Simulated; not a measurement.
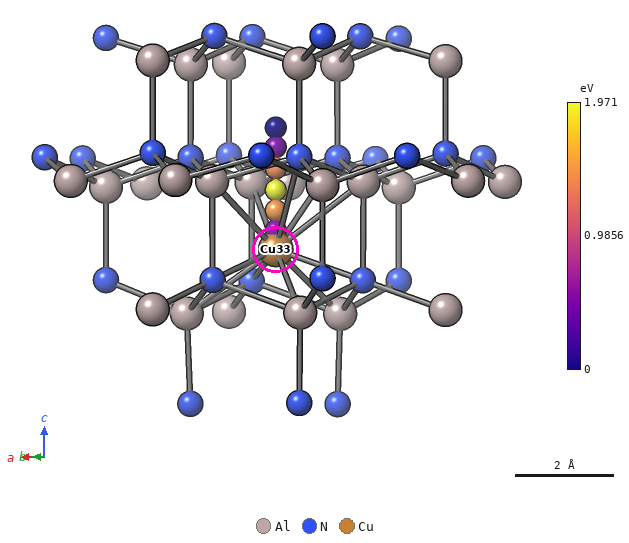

A search for the minimum-energy path of a defect cell of composition Al₁₆CuN₁₆ (cell charge +1) (33 atoms in the cell) by the nudged elastic band. Images are numbered from 0 (start) to 6 (end). The start is drawn whole; smaller spheres mark the moving atoms (Cu) in the later images, joined by lines and coloured by the energy of the image relative to the start. A ball-and-stick model of the atoms within 4.9 Å of the middle of the path, seen from a free direction. The moving atom is ringed, with any periodic copies. Bonds to atoms that aren't drawn are left out.

Method: DFT PBE, scalar-relativistic, plane waves, PAW. Settings: plane-wave cutoff 420 eV; k-point mesh 2 × 2 × 2; Gaussian smearing 0.02 eV; 5 movable images; climbing image.

Q: Describe the path and its energy.

A: The Cu atom travels furthest, 2.51 Å from end to end, along +c, on a straight line. At the highest image its nearest neighbour (N) is 1.97 Å away, against 1.96 Å at the start, and the surrounding atoms stand up to 0.15 Å off the mean of their end positions. The barrier is about 1.97 eV in both directions, with image 3 at the top; the ends have the same energy. The band converged in 5 iterations, with a climbing image at the top.

Limits of the set-up: the periodic images lie only 6.3 Å apart, so the values are limited by the cell's size; the cell is charged, on a uniform background, and energies carry no finite-size correction.

Time and hardware: a run of the PBE path search behind this (33 atoms in its input) took 5.5 min on 4 threads of Arm Neoverse N1, with a peak memory of 2.2 GiB. Command: `dft run input.yaml --threads 4 --pin off --max-ram 8192MiB --backend cpu --events-out ev --progress --plain --runs-dir out`. The host was shared with other jobs. The program was a development build.
